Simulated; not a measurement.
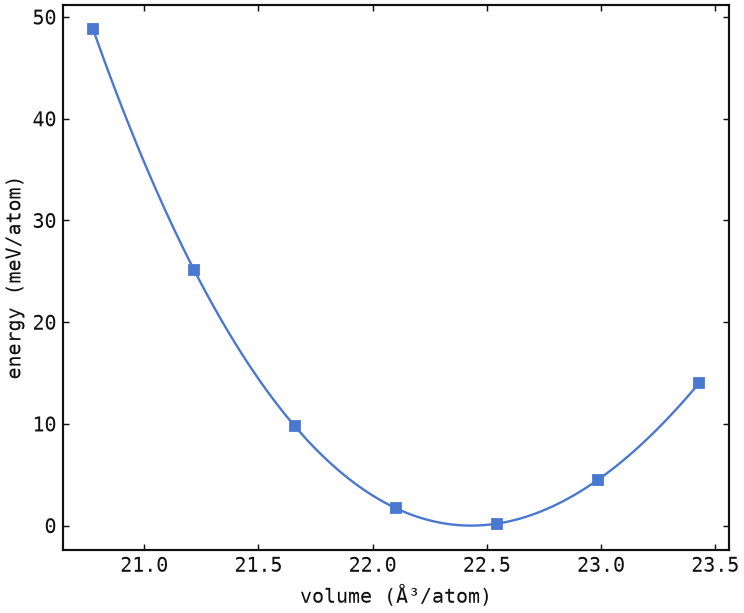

The plot gives the computed energy against volume for Sn₂Pt, space group Fm-3m (No. 225).

Structure:
```xyz
3
Lattice="0.0000 3.2125 3.2125 3.2125 0.0000 3.2125 3.2125 3.2125 0.0000" Properties=species:S:1:pos:R:3 pbc="T T T"
Pt    0.0000    0.0000    0.0000
Sn    4.8187    4.8187    4.8187
Sn    1.6062    1.6062    1.6062
```

Computed with an electronic-structure code: all-electron LAPW DFT, no spin polarisation; energies at scaled volumes of the given cell, shape and fractions fixed, counted from the fit's minimum, third-order Birch-Murnaghan fit. Level: PBEsol.

| setting | value |
| --- | --- |
| k mesh | 7×7×7 |
| occupations | Fermi–Dirac |
| smearing width | 0.05 eV |
| potentials | all electron LAPW, scalar relativistic |
| program settings | basis error eV/atom 0.002 |

Give the fitted equation-of-state parameters.

A third-order Birch–Murnaghan fit gives V0 = 22.43 Å³/atom, B0 = 110 GPa and B′ = 4.9.

Note: spin-orbit coupling left out, heavy elements.

The PBEsol equation of state behind this (3 atoms in its input) took 52 s of wall time on 2 threads of AMD EPYC 7R43 (Zen 3). The host was shared, and the program was a development build.
